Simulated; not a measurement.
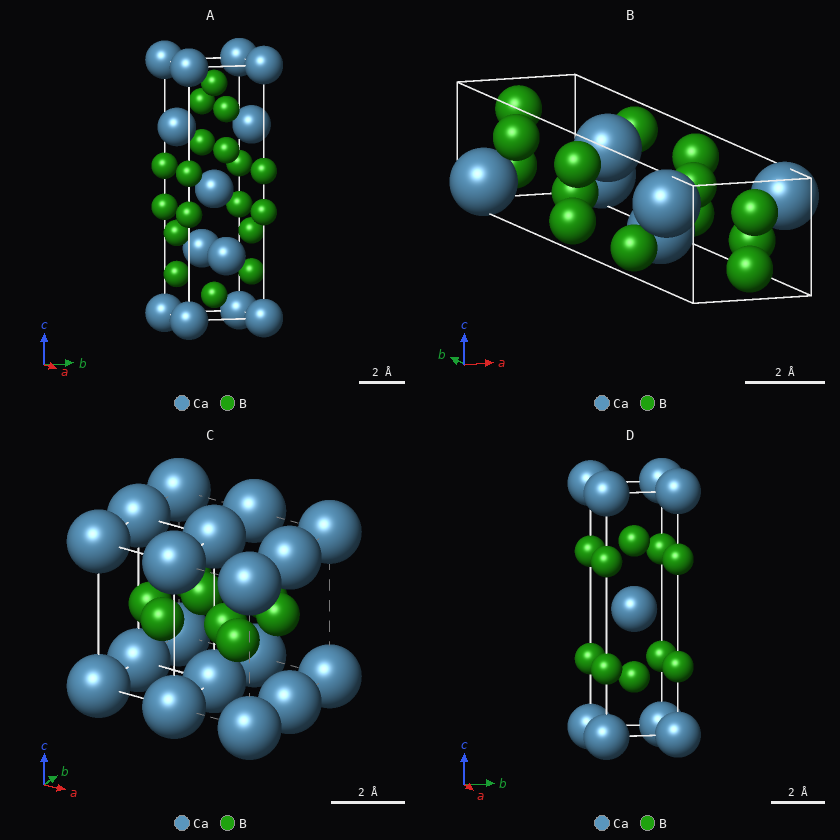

Four structures of CaB2, each relaxed to rest (conventional cells in solid outline, small ones repeated, each panel with its own scale). Method: DFT PBE, scalar-relativistic, plane waves, PAW, without spin polarisation.

### Name the structure in each panel.

A: 12 atoms a cell on a body-centred tetragonal lattice, I4_1/amd; B: 12 atoms a cell on a base-centred orthorhombic lattice, Cmcm; C: AlB₂ type, P6/mmm; D: 6 atoms a cell on a body-centred tetragonal lattice, I4/mmm.

### Which of these is lowest in energy, and how far above it do the others lie?

C, then A (+290 meV/atom), B (+659 meV/atom) and D (+1082 meV/atom), energies at zero smearing.

### Collect the results in a table.

| panel | structure | E − E(lowest) (meV/atom) | volume (Å³/atom) | gap (eV) |
| --- | --- | --- | --- | --- |
| C | P6/mmm | 0 | 12.2 | metal |
| A | I4_1/amd | 290 | 12.3 | metal |
| B | Cmcm | 659 | 14.0 | metal |
| D | I4/mmm | 1082 | 12.1 | metal |

Some of these may be structure types tried for this composition rather than known phases, and the most stable form need not be among them. Gaps are taken on the k-mesh, the band path or extra points of each run.

Timing: 4 timed runs behind this (PBE cell relaxation; inputs of 3 to 6 atoms) took 20 s to 3.4 min of wall time each, on one thread of Arm Neoverse V1 (where recorded). Launch command of the longest: `dft run input.yaml --threads 1 --pin off --max-ram 2560MiB --backend cpu --events-out ev --progress --plain --runs-dir out`. Some hosts were shared, so the times are rough. The program was a development build.
